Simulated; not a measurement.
**C (slab): density, localisation and related maps**

The calculation's input:

```
crystal:
  lattice:
    - [2.4649796655, 0.0, 0.0]
    - [-1.2324898327, 7.0684912026, 0.0]
    - [0.0, 0.0, 26.8711538362]
  atoms:
    - { symbol: C, position: [0.7716660849, 0.5433321697, 0.2791097117] }
    - { symbol: C, position: [0.5444681672, 0.0889363345, 0.3169766185] }
    - { symbol: C, position: [0.8020688772, 0.6041377545, 0.3295989181] }
    - { symbol: C, position: [0.0596695714, 0.1193391427, 0.3422212204] }
    - { symbol: C, position: [0.3172702496, 0.6345404993, 0.3548435253] }
    - { symbol: C, position: [0.090072332, 0.180144664, 0.3927104321] }
    - { symbol: C, position: [0.347673042, 0.695346084, 0.4053327317] }
    - { symbol: C, position: [0.6052737361, 0.2105474722, 0.417955034] }
    - { symbol: C, position: [0.8628744144, 0.7257488288, 0.4305773389] }
    - { symbol: C, position: [0.6356764968, 0.2713529935, 0.4684442457] }
    - { symbol: C, position: [0.8932772067, 0.7865544135, 0.4810665453] }
    - { symbol: C, position: [0.1508779009, 0.3017558017, 0.4936888475] }
    - { symbol: C, position: [0.4084785791, 0.8169571583, 0.5063111525] }
    - { symbol: C, position: [0.1812806615, 0.3625613231, 0.5441780592] }
    - { symbol: C, position: [0.4388813715, 0.877762743, 0.5568003589] }
    - { symbol: C, position: [0.6964820656, 0.3929641313, 0.5694226611] }
    - { symbol: C, position: [0.9540827439, 0.9081654878, 0.582044966] }
    - { symbol: C, position: [0.7268848263, 0.4537696526, 0.6199118728] }
    - { symbol: C, position: [0.9844855363, 0.9689710725, 0.6325341725] }
    - { symbol: C, position: [0.2420862304, 0.4841724608, 0.6451564747] }
    - { symbol: C, position: [0.4996869087, 0.9993738173, 0.6577787796] }
    - { symbol: C, position: [0.272488991, 0.5449779821, 0.6956456864] }
    - { symbol: C, position: [0.530089701, 0.0601794021, 0.708267986] }
    - { symbol: C, position: [0.7876903952, 0.5753807903, 0.7208902883] }
basis:
  ecutwfc: 420
kpoints:
  mp_grid: { grid: [14, 5, 1] }
hamiltonian:
  xc: pbe
  dispersion: d3bj
scf:
  occupations: { method: gaussian, width: 0.1 }
output:
  forces: true
  eigenvalues: true
  write_density: true
  write_potential: true
  elf: true
  volumetric_format: npy
relax:
  adjacent_minimum: "off"
  f_tol: 0.02
  max_steps: 60
efield:
  axis: 3
  dipole_correction: true
  ramp_width: 0.04
```

Command:

```sh
dft run input.yaml --threads 2 --pin off --max-ram 5120MiB --backend cpu --events-out ev --progress --plain --runs-dir out
```

The fields are those of the run's last geometry, not of the input's.

These are results of DFT PBE+D3(BJ), scalar-relativistic, plane waves, PAW, not measurements.

In a PAW calculation such maps are meaningful between the atoms, not at the nuclei.

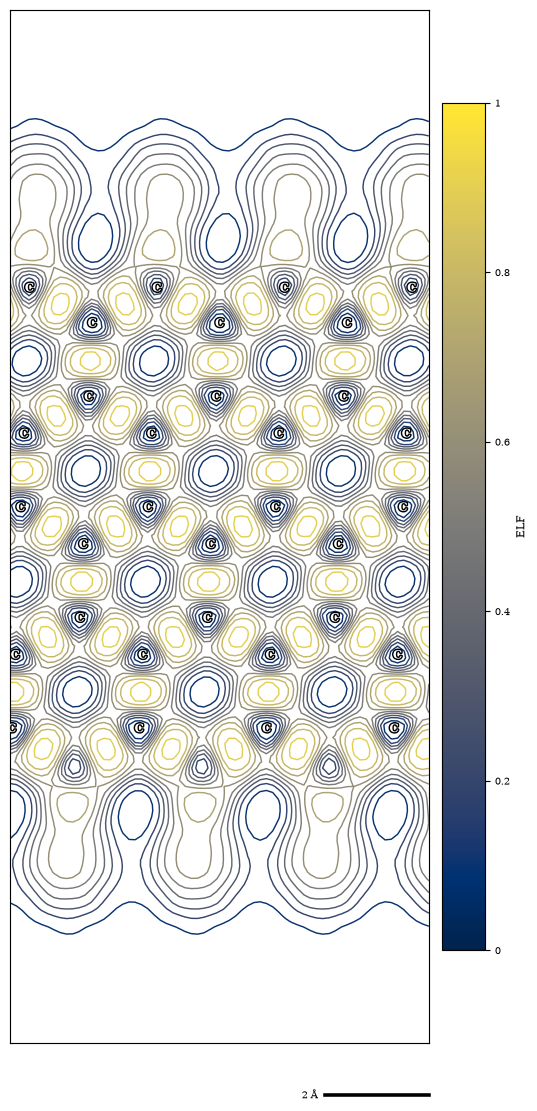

Figure 1. ELF on the (010) plane of the calculation cell, a cut from vacuum to vacuum.

Read the bonding off the picture.

Answer. Atoms in the plane: C. Atoms just off the plane (C, 0.3 Å away) can leave unmarked features too. C–C (1.43 Å): the ELF peaks at about 0.95 between the atoms; localised, covalent bonding.

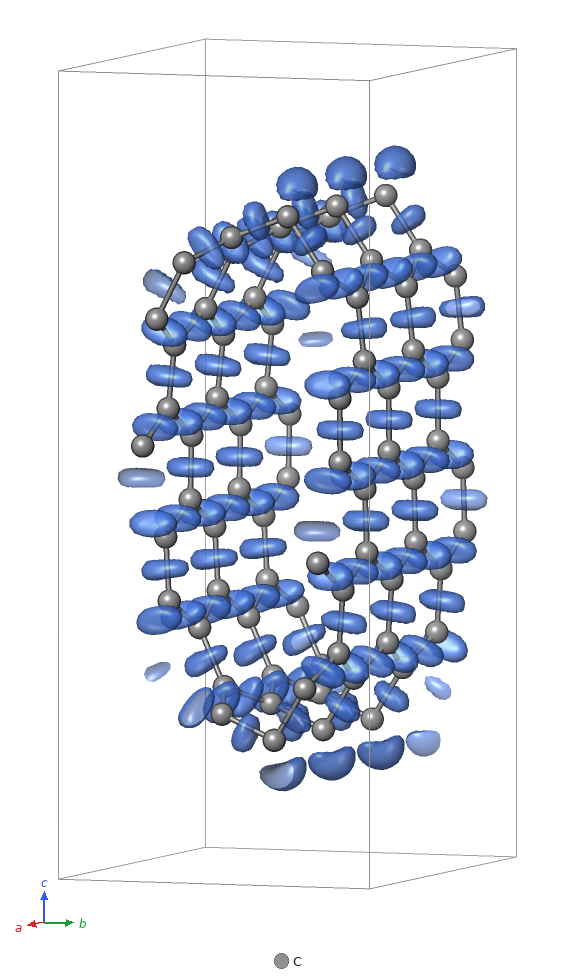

Figure 2. Isosurface of the ELF at 0.85 (blue), seen at an oblique angle. Core shells and regions of very low density are left out. Sticks mark near contacts.

Describe the localisation domains.

Answer. The ELF exceeds this value in 35 regions between bonded C–C atoms (shared pairs) and two lobes on C, pointing away from the bonds (lone pairs), counted in one cell of 24 atoms. Counts are for one cell; the picture repeats the cell along the surface. Profiles from the grid: C–C (1.41 Å): the ELF peaks at about 0.95 between the atoms; localised, covalent bonding. C–C (1.45 Å): the ELF peaks at about 0.95 between the atoms; localised, covalent bonding.

Metal or insulator at this level of theory?

Answer. It is gapped, with a Kohn–Sham gap of 0.68 eV on the k-point mesh (the band edges may lie off the mesh, which would make the gap smaller).

The PBE+D3(BJ) relaxation behind this (24 atoms in its input) took 18 min on 2 threads of AMD EPYC 9R45 (Zen 5), with a peak memory of 1.6 GiB. The host was shared, and the program was a development build.
